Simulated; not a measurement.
```cif
data_structure
_symmetry_space_group_name_H-M 'P 1'
_symmetry_Int_Tables_number 1
_cell_length_a 3.9967
_cell_length_b 3.9967
_cell_length_c 3.9967
_cell_angle_alpha 90.000
_cell_angle_beta 90.000
_cell_angle_gamma 90.000
_cell_volume 63.84
loop_
_atom_site_label
_atom_site_type_symbol
_atom_site_fract_x
_atom_site_fract_y
_atom_site_fract_z
_atom_site_occupancy
Gd1 Gd 0.00000 0.00000 0.00000 1
Pd1 Pd 0.00000 0.50000 0.50000 1
Pd2 Pd 0.50000 0.00000 0.50000 1
Pd3 Pd 0.50000 0.50000 0.00000 1
```

Space group Pm-3m; computed pressure about 18 GPa in this cell; spin-polarised.

Method: DFT, PBE, PAW with the program's default frozen-core files, scalar-relativistic.

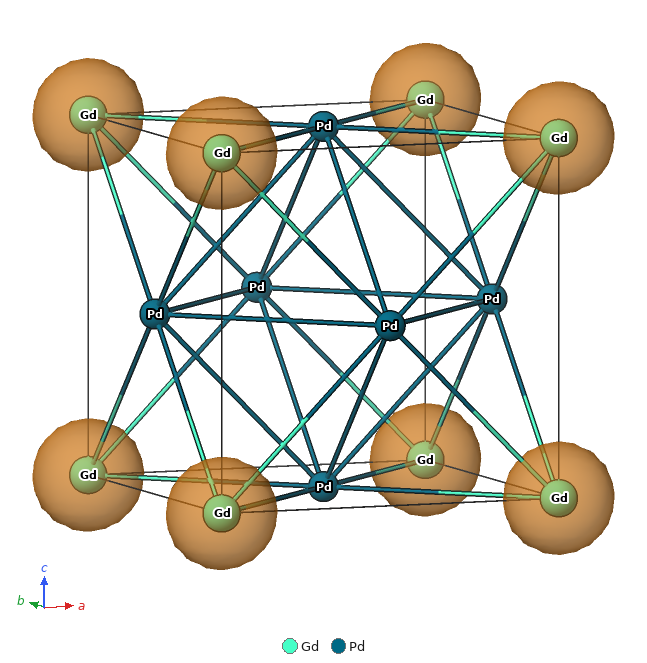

GdPd3. Isosurfaces of the magnetisation density (up minus down) at +2 (orange) and −2 e/Å³ (purple), seen slightly off an axis. Sticks mark near contacts.

Core electrons are frozen (PAW), and the valence fields are smoothed inside the atomic spheres.

Question: Describe the spin distribution.

Answer: The spin density sits on Gd: +6.9 μB in one cell of 4 atoms: parallel moments, as they must be, since the calculation's own cell holds one magnetic site. The cell of the calculation (4 atoms) carries 7.0 μB of net spin moment. Only one sign reaches the isovalue.

The run behind this (4 atoms in its input) took 3.6 s on 2 threads of AMD EPYC 9R45 (Zen 5), with a peak memory of 0.59 GiB. The command was `dft run input.yaml --threads 2 --pin off --max-ram 6144MiB --backend cpu --events-out ev --progress --plain --runs-dir out`. The host was shared, so the time is rough. The program was a development build.
